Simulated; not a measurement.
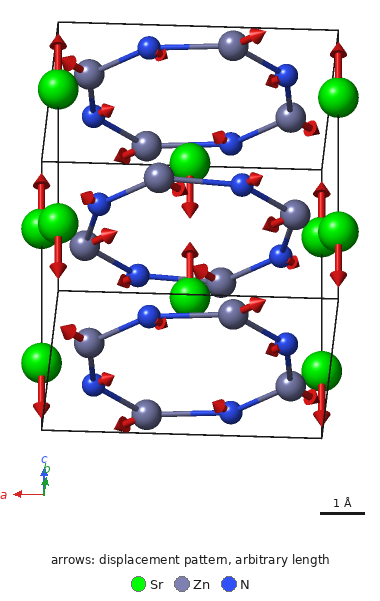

One vibrational mode of crystalline SrZn2N2 at the zone centre. Displacements are drawn as red arrows; their common scale and sign are arbitrary. Style: ball-and-stick. Shown: the conventional cell (2 times the calculation's cell), from a free direction. Lengths and directions refer to the drawn axes. Only the shorter bonds are drawn.

Theory: DFT PBEsol, scalar-relativistic, plane waves, PAW.

The input:
```yaml
crystal:
  lattice:
    - [-3.2616171041, 3.2616171041, 3.5988925898]
    - [3.2616171041, -3.2616171041, 3.5988925898]
    - [3.2616171041, 3.2616171041, -3.5988925898]
  atoms:
    - { symbol: Sr, position: [0.25, 0.25, 0.0] }
    - { symbol: Sr, position: [0.75, 0.75, 0.0] }
    - { symbol: Zn, position: [0.8674604054, 0.3674604054, 0.2349208108] }
    - { symbol: Zn, position: [0.1325395946, 0.6325395946, 0.7650791892] }
    - { symbol: Zn, position: [0.3674604054, 0.1325395946, 0.5] }
    - { symbol: Zn, position: [0.6325395946, 0.8674604054, 0.5] }
    - { symbol: "N", position: [0.3342186218, 0.8342186218, 0.1684372436] }
    - { symbol: "N", position: [0.6657813782, 0.1657813782, 0.8315627564] }
    - { symbol: "N", position: [0.8342186218, 0.6657813782, 0.5] }
    - { symbol: "N", position: [0.1657813782, 0.3342186218, 0.5] }
basis:
  ecutwfc: 420
kpoints:
  mp_grid: { grid: [8, 8, 8] }
hamiltonian:
  xc: pbesol
scf:
  occupations: { method: gaussian, width: 0.05 }
output:
  eigenvalues: true
phonons:
  method: fd
  supercell: [1, 1, 1]
  amplitude: 0.02
  eigenvectors: true
  dielectric: false
```

Launched with:
```bash
dft run input.yaml --threads 2 --pin off --max-ram 5120MiB --backend cpu --events-out ev --progress --plain --runs-dir out
```

Frequencies are those without the non-analytic (LO–TO) term.

Q: What mode is this, and where does it lie in the spectrum?

A: This is the A₂g mode at 189 cm⁻¹, optical level 10 of 20, counted from below (4 lower levels are imaginary, so the structure is unstable), silent by symmetry (neither infrared- nor Raman-active). Atoms of one kind move against one another, with no net shift of any sublattice; it mainly bends the N–Sr, N–Zn bonds; the kinetic energy is shared as Sr 59 %, Zn 38 %, N 3 %.

Cost: the PBEsol phonon run behind this needed 9.5 min on 2 threads of Arm Neoverse V1, with a peak memory of 1.2 GiB. The host was shared, and the program was a development build.
